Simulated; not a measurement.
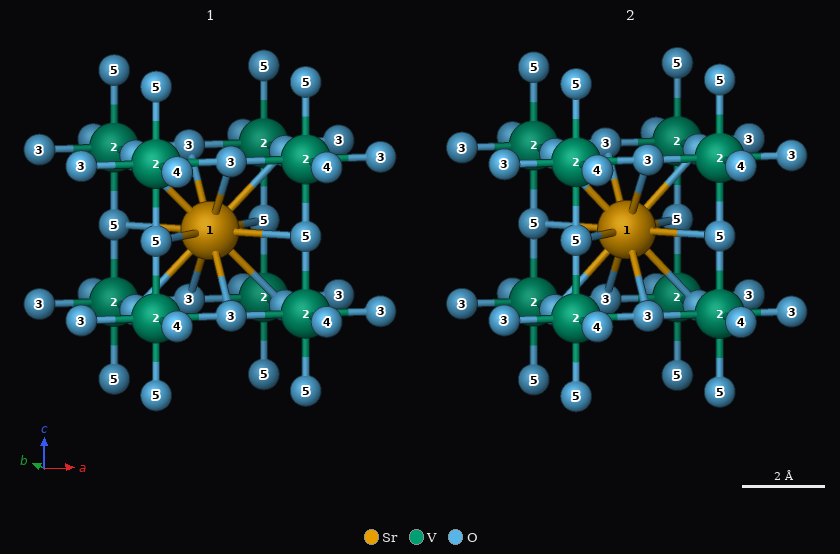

Two geometries of solid SrVO$_{3}$ (set up in Pm-3m): one is the relaxed structure, the other was perturbed away from it. A ball-and-stick model of the cell of the calculation, seen slightly off an axis.

All numbers below come from DFT PBEsol, scalar-relativistic, plane waves, PAW. Set-up: plane-wave cutoff 420 eV; k-point mesh 10 × 10 × 10; occupations gaussian; smearing width 0.1 eV; collinear spin.

> Which one is perturbed?

Structure 2 is the perturbed one. Uniaxial strain along a, −4.0 %, is applied. The b and c axes and the atoms are relaxed. Energy change: +18.4 meV per atom. Pressure: 0.0 GPa before, 4.6 GPa after. The principal stresses (compression positive) are 13.7 GPa along a and none across it. The absolute magnetisation per cell goes from 0.28 to 0.00 μB (net moment 0.27 and 0.00 μB). The volume changes by −1.8 %, with a 3.810 → 3.658 Å (−4.0 %), b = c 3.810 → 3.854 Å (+1.1 %). The atoms keep their places relative to the cell (all moves are under 0.005 Å). Near-neighbour distances before and after: O–V 1.905 → 1.829 to 1.927 Å, O–Sr 2.694 → 2.657 to 2.725 Å. The space group (tolerance 0.01 Å) goes from Pm-3m (No. 221) to P4/mmm (No. 123).

Wall time of the runs with 5 atoms in the input, where recorded: PBEsol single point, 12 s; PBEsol cell relaxation, 2.1 min. They ran on one thread of Arm Neoverse V2. The times give a sense of scale, and aren't a controlled comparison. The hosts were shared, and the program was a development build.
